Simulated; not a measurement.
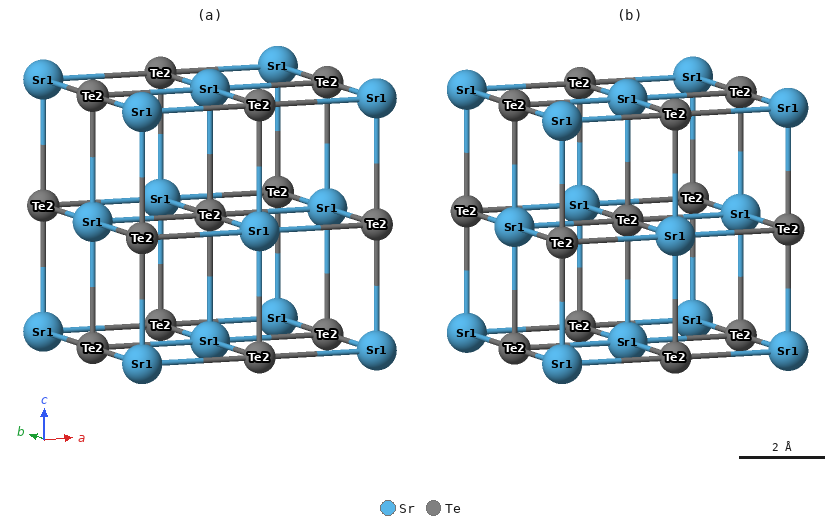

Left: a symmetric starting cell of SrTe (made from another compound by putting Te in place of O). Right: the same structure after one change, at the same scale. The picture is a ball-and-stick view of the conventional cell (4 times the calculation's cell), seen slightly off an axis. Lengths and directions refer to the drawn axes.

Level of theory: DFT PBE, scalar-relativistic, plane waves, PAW. (plane-wave cutoff 420 eV; k-point mesh 12 × 12 × 12; occupations gaussian; smearing width 0.1 eV; no spin polarisation)

What was changed?

Answer. All lengths are scaled by −3.6 % (volume −10.4 %), the atoms keeping their fractional coordinates. No relaxation follows. The starting cell wasn't computed here and needn't be at equilibrium, so the pressure needn't be due to the change alone.

And its effect?

Answer. The pressure is 37.5 GPa (not all of it need come from the change, since the unchanged cell can be under pressure at this level too). All forces vanish by symmetry. Some distances before and after: Sr–Te 2.995 → 2.888 Å. The space group stays Fm-3m (No. 225).

The PBE single point behind this (2 atoms in its input) needed 3.4 s (wall time) on one thread (processor not recorded). The program was a development build.
